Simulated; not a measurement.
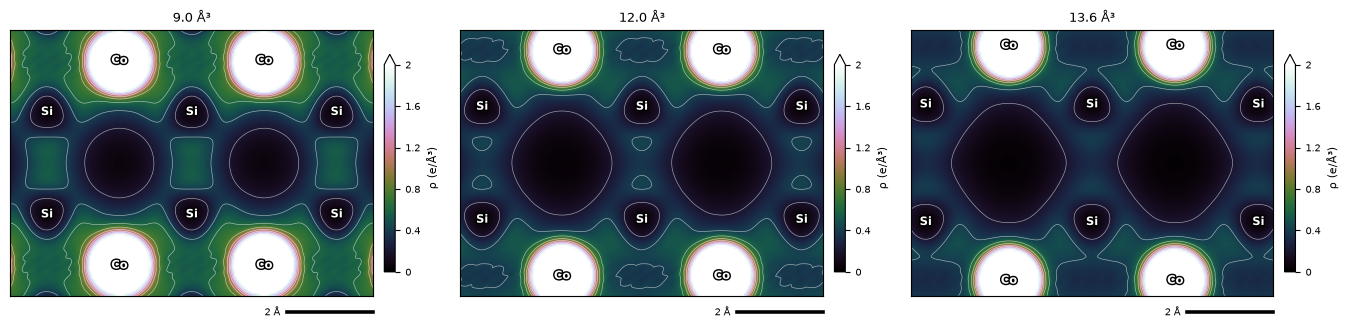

CoSi$_{2}$. The valence electron density of cells scaled evenly to different volumes (given per atom above each panel), on the (101̄) plane of each (indices in the axes of the cell below), at one length scale and on one colour scale.

Computed without spin polarisation.

Method: DFT, PBE, PAW with the program's default frozen-core files, scalar-relativistic.

The density is the valence pseudo-density of a PAW calculation; it isn't the true density close to the nuclei.

The largest cell:

```
CELL_PARAMETERS angstrom
0.00000 2.73052 2.73052
2.73052 0.00000 2.73052
2.73052 2.73052 0.00000
ATOMIC_POSITIONS crystal
Co 0.00000 0.00000 0.00000
Si 0.25000 0.25000 0.25000
Si 0.75000 0.75000 0.75000
```

| volume (Å³/atom) | Co–Si contact in the plane (Å) | ρ at its midpoint (e/Å³) | pressure (GPa) | 
| --- | --- | --- | --- |
| 8.96 | 2.059 | 0.757 | 140.3 | 
| 9.73 | 2.116 | ? | ? | 
| 12.04 | 2.272 | 0.532 | 13.2 | 
| 13.57 | 2.365 | 0.459 | −8.9 | 

Estimate the missing row, and compare with the calculation.

Over the known rows ln ρ falls by 1.64 per Å of Co–Si distance (a least-squares line), which gives 0.689 e/Å³ at 2.116 Å; the calculation gives 0.686 e/Å³. For the pressure, a straight line in volume between the neighbouring rows gives 108.5 GPa; the calculation gives 90.9, lower because pressure rises ever faster on compression.

Timing: 4 timed runs behind this (inputs of 3 atoms) took 1.3 to 1.9 s of wall time each, on 2 threads of Arm Neoverse V1. Launch command: `dft run input.yaml --threads 2 --pin off --max-ram 6144MiB --backend cpu --events-out ev --progress --plain --runs-dir out`. The hosts were shared, and the program was a development build.
